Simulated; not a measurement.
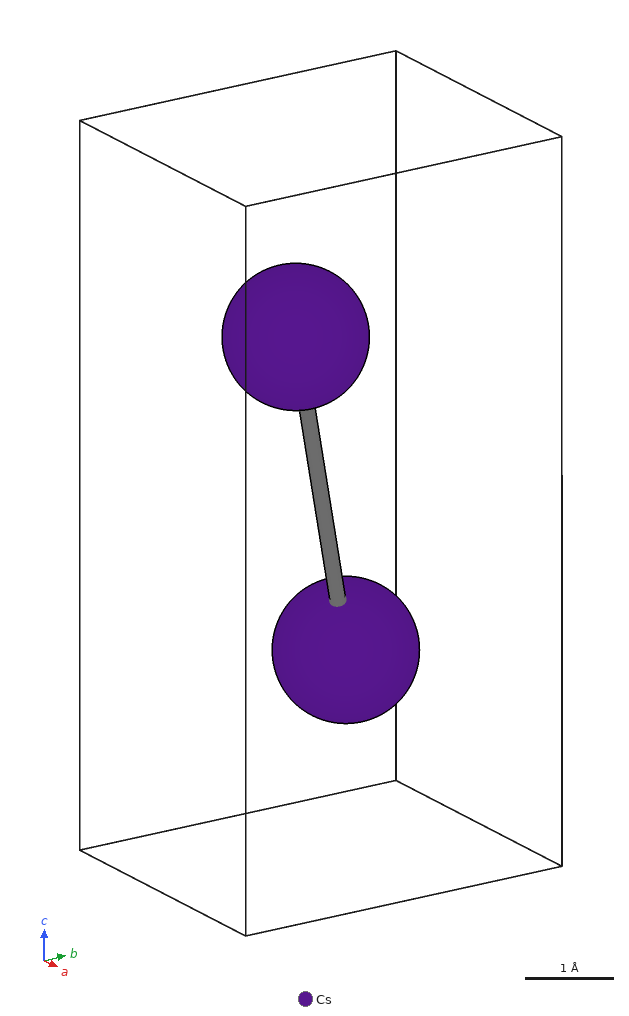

We look at a ball-and-stick model of the crystal slightly off an axis. Atoms at the boundary of the conventional unit cell (the box) are drawn once for each face, edge or corner they touch.

Lattice: a = 5.63 Å, b = 5.63 Å, c = 8.53 Å, α = 90.00°, β = 90.00°, γ = 120.00°.

Connected in the drawing: Cs–Cs up to 5.95 Å (cut-off distances).

What is the number of atoms per cell?

Answer. 2 (caesium), counting shared atoms by their share.

Identify the space group.

Answer. P6_3/mmc (No. 194), with Cs on 2c.

Is the bonded network molecular, chain-like, layered or three-dimensional?

Answer. The bonds build a three-dimensional framework.

Its origin is a structure listed in the Materials Project. The cell was then strained or its atoms displaced on purpose. A calculation with the program used it as input.

The PBE single point behind this (2 atoms in its input) took 4 s on one thread (processor not recorded). The program was a development build.
